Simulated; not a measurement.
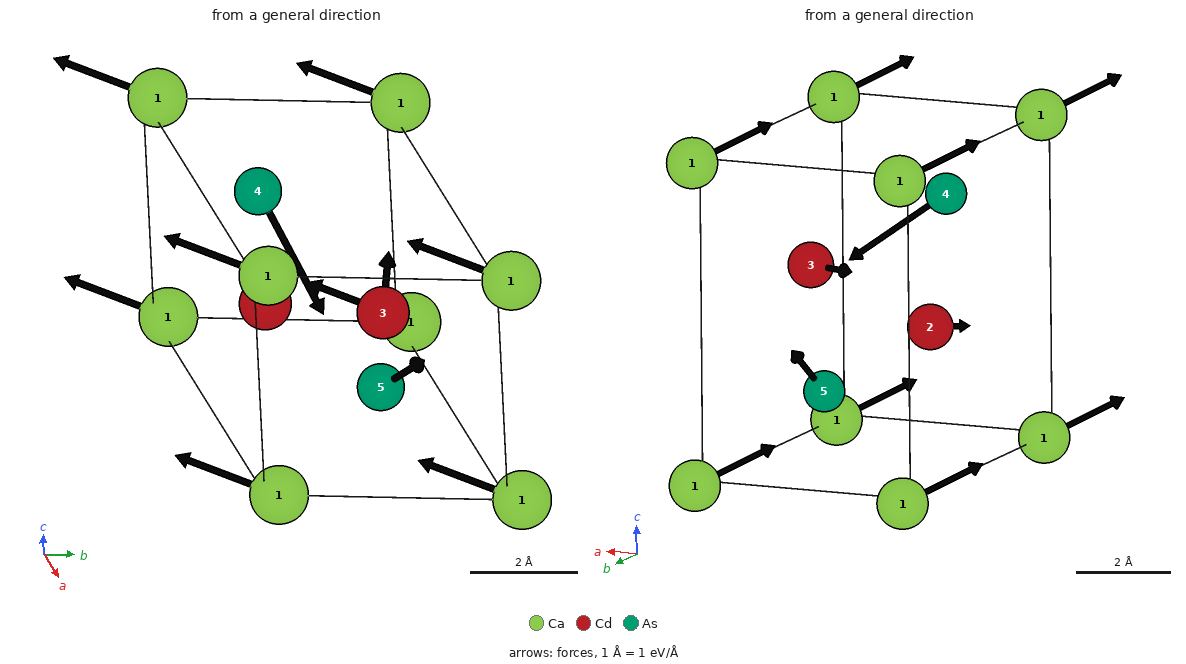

Structure drawing (spheres-only), viewed from two general directions. One cell (the run's own, in a reduced setting) is framed, with atoms on its boundary repeated. The arrows are the computed forces on the atoms.

System: CaCd$_{2}$As$_{2}$. Setup: DFT PBE, scalar-relativistic, plane waves, PAW; plane waves up to 420 eV, k-points about 0.18 Å⁻¹ apart, Gaussian smearing of 0.05 eV, no spin polarisation.

Are the forces small enough to call this converged?

Answer. No. The atoms still feel forces of up to about 2.2 eV/Å, far above a usual threshold of 0.01 to 0.03 eV/Å.

Which atom feels the largest force?

Answer. As4, about 2.2 eV/Å.

The structure comes from a structure as deposited in the Crystallography Open Database. The cell was then strained or its atoms displaced on purpose. It was the input of a calculation with the program.

The PBE single point behind this (5 atoms in its input) took 4.2 min of wall time on one thread (processor not recorded). The program was a development build.
